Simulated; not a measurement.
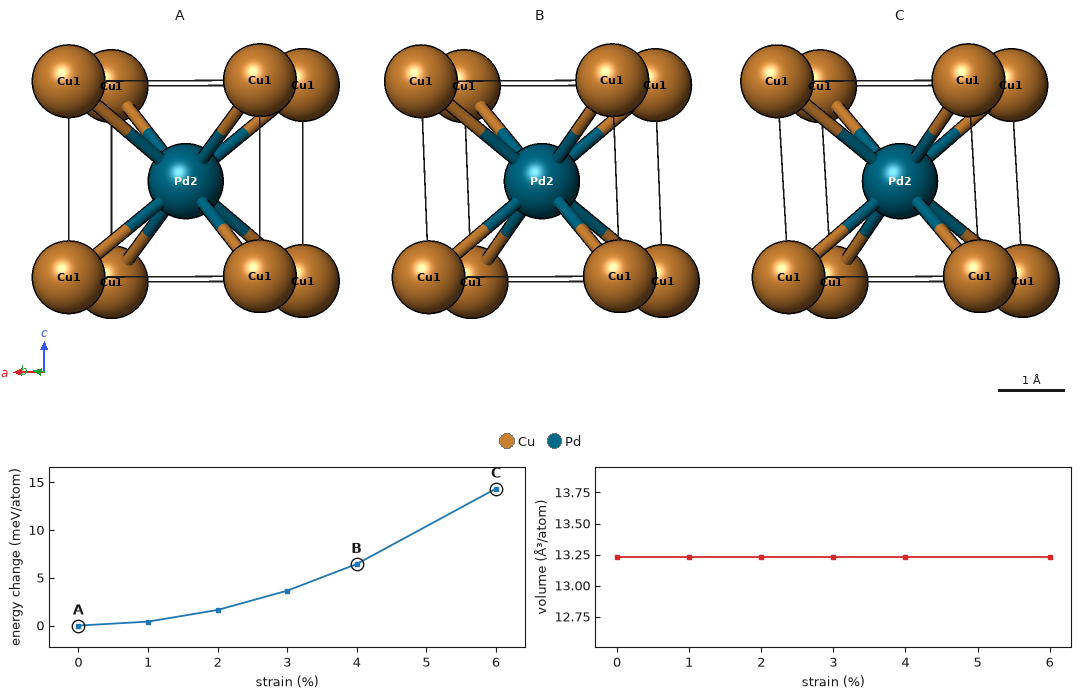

Members of a series of calculations on a crystal of CuPd (set up in Pm-3m), marked on the first curve. Style: ball-and-stick. Shown: the cell of the calculation, from a free direction.

Theory: DFT r2SCAN, scalar-relativistic, plane waves, PAW. Settings: plane-wave cutoff 500 eV; k-point mesh 18 × 18 × 18; occupations gaussian; smearing width 0.1 eV; no spin polarisation.

Describe the series.

Shear of c along a, cell held, atoms relaxed. A (strain 0.0 %): energy change 0.0 meV/atom, volume 13.23 Å³ per atom. B (strain 4.0 %): energy change 6.4 meV/atom, volume 13.23 Å³ per atom. C (strain 6.0 %): energy change 14.3 meV/atom, volume 13.23 Å³ per atom. The rest compares A with C. The drawn cell changes at constant volume: a = b unchanged at 2.980 Å, c 2.980 → 2.985 Å (+0.2 %), β 90.0° → 86.6°. Among the bonded contacts that change: Cu–Pd 2.581 → 2.530 to 2.633 Å.

Time and hardware: 6 of the runs behind this (r2SCAN single point; inputs of 2 atoms) took 30 s to 2.5 min of wall time each (median 2 min), on one thread of Arm Neoverse N1 or Arm Neoverse V2. The hosts were shared, so the times are rough. The program was a development build.
